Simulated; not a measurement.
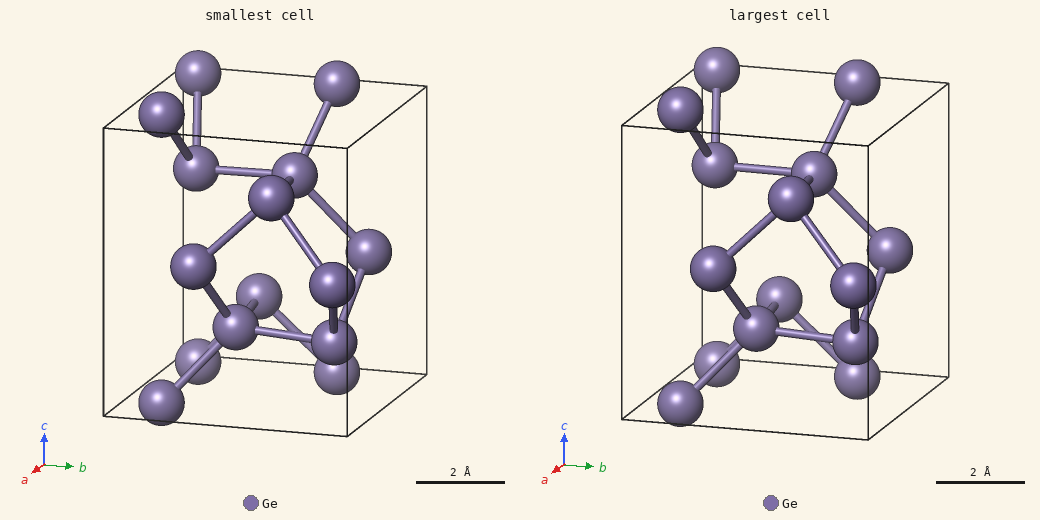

Ge, space group P4₃2₁2 (No. 96), relaxed (cell and atoms, zero pressure) with four choices of dispersion term on top of PBEsol; the smallest and the largest of the relaxed conventional cells are drawn to one scale (sticks follow a distance rule). The start was a structure as deposited in the Crystallography Open Database. This isn't the form of Ge at room conditions, which is diamond.

Alike in all runs: unnamed code; functional PBEsol; potentials built-in PAW; cutoff 420 eV; k mesh 5 × 5 × 4 on the run's cell of 12 atoms; occupations fermi-dirac, width 0.05 eV; no spin polarisation; no spin-orbit coupling.

```tsv
level	volume (Å³/atom)	a (Å)	c (Å)	gap (eV)
D3(BJ)	19.57	5.868	6.819	0.54
D4	?	?	?	?
none	20.38	5.929	6.956	0.61
D3(BJ)-ATM	19.65	5.874	6.833	0.55
```

**What does D4 give?**

Volume 19.86 Å³/atom; a 5.891 Å; c 6.867 Å; gap 0.57 eV. That is between D3(BJ)-ATM and none in volume.

**Order the levels by the relaxed volume, smallest first.**

D3(BJ) (19.57 Å³/atom), D3(BJ)-ATM (19.65 Å³/atom), D4 (19.86 Å³/atom), none (20.38 Å³/atom). Rows within a few tenths of a per cent can't be told apart.

Gaps are the least found on the k-mesh, which misses some points of high symmetry; where the band edges lie there, the true gap is smaller, at times by an eV.

Caveat: the plane-wave basis is chosen anew once the cell has moved, so the energies of steps on either side of that aren't comparable; semilocal functionals give gaps below the measured ones.

Time and hardware: 4 timed runs behind this (inputs of 12 atoms) took 55 to 69 s of wall time each, on 4 threads of Arm Neoverse V2. Of these: PBEsol+D3(BJ) cell relaxation, 56 s; PBEsol+D4 cell relaxation, 57 s; PBEsol cell relaxation, 69 s. Launch command: `dft run input.yaml --threads 4 --pin off --max-ram 11264MiB --backend cpu --events-out ev --progress --plain --runs-dir out`. This isn't a like-for-like benchmark. The hosts were shared, so the times are rough. The program was a development build.
